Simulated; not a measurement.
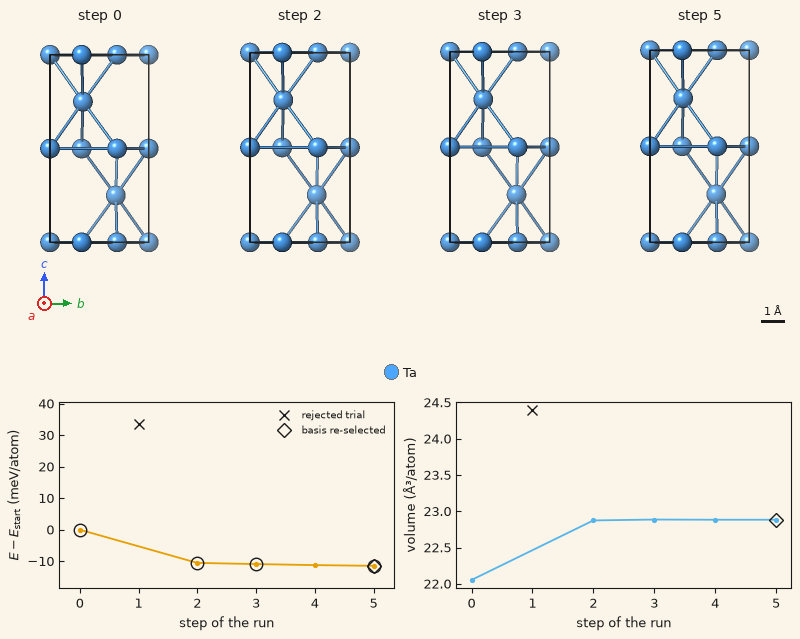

Frames of a relaxation of a crystal of Ta (set up in P6_322), marked on the history of the run. A ball-and-stick model of the cell of the calculation, seen along the a axis.

These are results of DFT r2SCAN, scalar-relativistic, plane waves, PAW, not measurements. Set-up: plane-wave cutoff 500 eV; k-point mesh 12 × 12 × 6; occupations gaussian; smearing width 0.1 eV; no spin polarisation; cell and atoms relaxed; force threshold 0.005 eV/Å; at most 80 steps.

Describe the path.

Over 3 accepted moves (5 points after the start) the energy falls by 11.5 meV per atom. Largest force component: 0.048 eV/Å at the start, 0.0031 eV/Å at the end. Pressure: 4.61 GPa at the start and 0.01 GPa at the end. The line search rejected the trial step at point 1 of the run, counted from 0. The SCF was repeated once at an unchanged geometry on a basis and grid sized afresh for the cell, which shifted the energy by 0.2 meV per atom at most. The largest moves relative to the cell, 0.014 Å, are those of Ta atoms. The volume changes by +3.8 %, with a = b 4.983 → 5.016 Å (+0.7 %), c 8.203 → 8.401 Å (+2.4 %). Near-neighbour distances that change, for instance: Ta–Ta 2.769 → 2.811 Å, Ta–Ta 2.659 → 2.700 Å, Ta–Ta 2.933 → 2.940 Å. The space group stays P6_322 (No. 182). The run took 6.8 min on 2 threads of AMD EPYC 7R43 64-Core Processor (Zen 3), on a shared host, peak memory 1.3 GiB. Energy changes below include the shifts from bases selected anew. From step 0 to 2: volume +3.7 %, energy −10.5 meV per atom. From step 2 to 3: energy −0.4 meV per atom. From step 3 to 5: energy −0.6 meV per atom.
